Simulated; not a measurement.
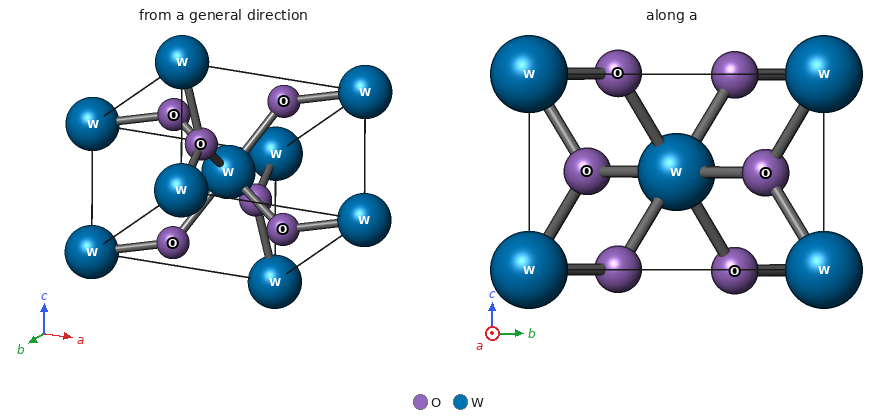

This ball-and-stick model is shown from a general direction and along the a axis. The edges of the unit cell are marked.

The lattice constants are a = 4.805 Å, b = 4.837 Å, c = 3.213 Å, α = 90.00°, β = 89.59°, γ = 90.00°.

Pairs joined by sticks: O–W up to 2.57 Å (cut-off distances).

> What is the chemical formula?

WO2. The cell holds 2 W, 4 O, counting shared atoms by their share.

> To which atoms is each W bonded?

Each W has six O in a distorted octahedral arrangement at about 2.0 to 2.1 Å. Some metal-metal contacts may not be counted.

> How far does the bonding extend?

The bonds build a three-dimensional framework.

Origin of the cell: a structure listed in the Materials Project. Earlier steps of the study may have refined or changed the cell and positions. The program was used for an electronic-structure calculation on it.

At this level of theory the cell isn't at rest (stretched, at -5 GPa), so its distances can differ from those at equilibrium, the more so the softer the solid.

The PBE+U single point behind this (6 atoms in its input) took 4.2 min on one thread of Arm Neoverse V1, with a peak memory of 1.9 GiB. Command: `dft run input.yaml --threads 1 --pin off --max-ram 2560MiB --backend cpu --events-out ev --progress --plain --runs-dir out`. The host was shared, so the time is rough. The program was a development build.
